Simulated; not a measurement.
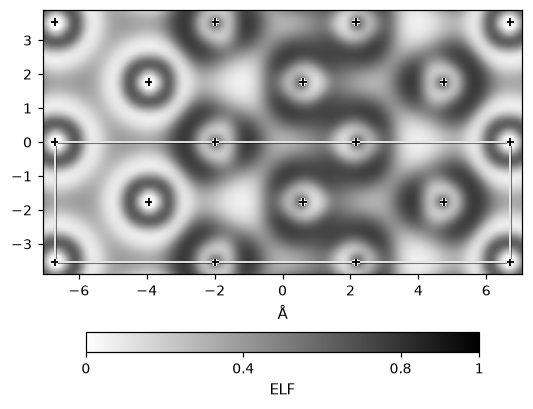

The electron localisation function on a plane through atoms (crosses mark nuclei in the plane).

Theory: Kohn-Sham DFT of a periodic cell, PBE, built-in PAW.

Candidates:
A. TiSi$_{2}$, a = 3.51 Å, b = 13.43 Å, c = 3.54 Å, α = 90.00°, β = 90.00°, γ = 90.00°. Space group Cmcm; a cell that goes back to a database of computed crystals (as listed there, or changed since), not necessarily the ambient phase; computed pressure about 5 GPa in this cell.
B. Cu, a = 2.53 Å, b = 2.53 Å, c = 8.26 Å, α = 90.00°, β = 90.00°, γ = 120.00°. Space group P6₃/mmc; a cell that goes back to a database of computed crystals (as listed there, or changed since), not necessarily the ambient phase; computed pressure about 7 GPa in this cell.

Question: Which system is this?

Answer: Candidate A: TiSi$_{2}$ on the (100) plane of the conventional cell, which holds Ti and Si. Si–Si (2.36 Å): the ELF peaks at about 0.75 between the atoms. Ti–Si (2.65 Å): the ELF peaks at about 0.75 in the valence shell of Si, 0.9 Å from its nucleus, and is about 0.40 at the midpoint.

Cost: of two timed runs behind this (PBE single point; inputs of 4 to 6 atoms), the shorter took 3.5 s of wall time and the longer 7.2 s, on 2 threads of Arm Neoverse V2. The hosts were shared with other jobs. The program was a development build.
